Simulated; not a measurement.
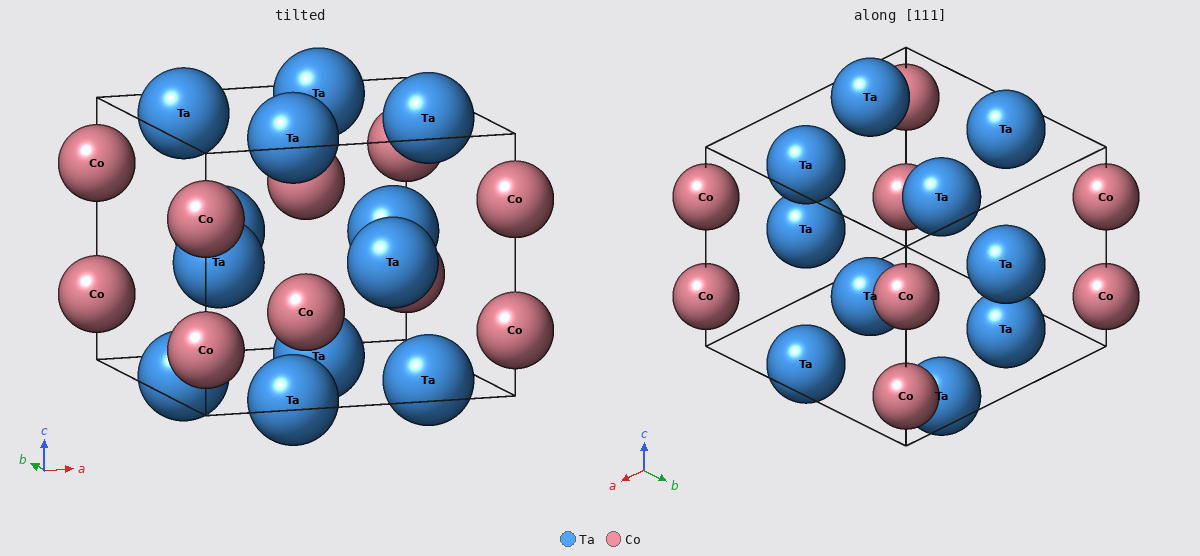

The image is a spheres-only drawing of a crystal, viewed slightly off an axis and along [111]. The edges of the conventional unit cell are marked. Cell: a = 6.127 Å, b = 6.127 Å, c = 4.979 Å, α = 90.00°, β = 90.00°, γ = 90.00°.

This is Ta₂Co. The atoms follow space group I4/mcm (No. 140); the Bravais lattice is body-centred tetragonal. Counting shared atoms by their share gives 8 Ta, 4 Co, or 12 atoms. The coordination shell of Ta holds four Co and three Ta (about 2.6 Å to Co, 2.8 to 2.9 Å to Ta). Each Co has eight Ta and two Co (about 2.6 Å to Ta, 2.5 Å to Co). Not all metal-metal contacts are counted.

The structure was taken from a structure listed in the Materials Project. Earlier steps of the study may have refined or changed the cell and positions. An electronic-structure calculation with the program was run on it.
